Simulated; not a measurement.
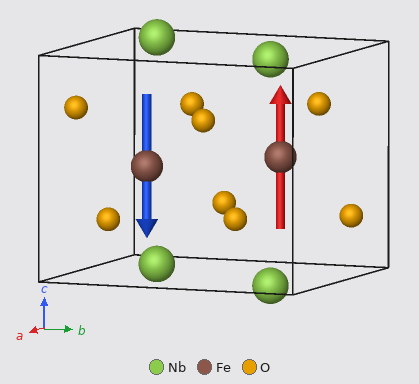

An orthographic spheres-only view of the structure, slightly off an axis. The parallelepiped is the simulation cell. Arrows are the site magnetic moments above 0.25 μB (those induced on non-metal atoms are left out); longer means larger, and red and blue are up and down (without spin-orbit coupling the axis itself is arbitrary).

This is the lowest state found for NbFeO₄. Method used: DFT, PAW plane waves, PBE+U. It ran with cutoff 420 eV, the zone sampled with 4×3×4 points, cold smearing of 0.11 eV, U = 7.72 eV and J = 0.81 eV on Fe d, collinear spins.

Question: Classify the order and state the moments.

Answer: Antiferromagnetic (within this cell). Site moments: 1 Fe +3.9 μB and 1 Fe −3.9 μB. The net spin moment of the whole cell is 0.0 μB.

Origin: a structure as deposited in the Crystallography Open Database, scaled to 99.7 % of the listed volume; unrelaxed. An electronic-structure calculation with the program was run on it.

At this level of theory the cell isn't at rest (compressed, at 11 GPa and force components up to 0.9 eV/Å), so its distances can differ from those at equilibrium, the more so the softer the solid, and its magnetic state may change on relaxation.

The run behind this (12 atoms in its input) needed 72 s (wall time) on 2 threads (processor not recorded). The program was a development build.
